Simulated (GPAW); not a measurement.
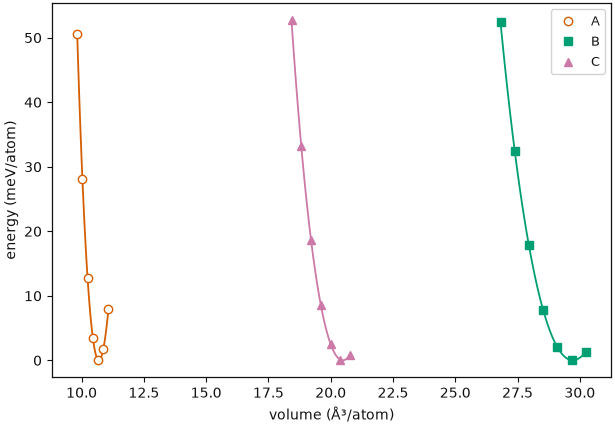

Plotted: energy against volume, with one curve for each compound, for AlN, InAs and ZnS (all in space group P6_3mc (No. 186)). The labels are replaced by letters.

Method: PAW DFT in plane waves, on a grid or in atomic orbitals, no spin polarisation; energies at scaled volumes of the given cell, shape and fractions fixed, counted from the fit's minimum, third-order Birch-Murnaghan fit (GPAW 26.7.0). Level: optB88-vdW.

occupations Fermi–Dirac; smearing width 0.05 eV; potentials GPAW PAW data sets (gpaw data 1.2.1).

Question: Which letter stands for which compound?

Answer: A: AlN; B: InAs; C: ZnS.

Note: the atomic fractions, and in a volume scan the shape, are frozen while scaling, which makes layered, chain and framework solids too stiff.

Time and hardware: 3 timed runs behind this (optB88-vdW equation of state; inputs of 4 atoms) took 2 to 3.3 min of wall time each, on one thread of Arm Neoverse V1 or Arm Neoverse V2. The hosts were shared with other jobs.
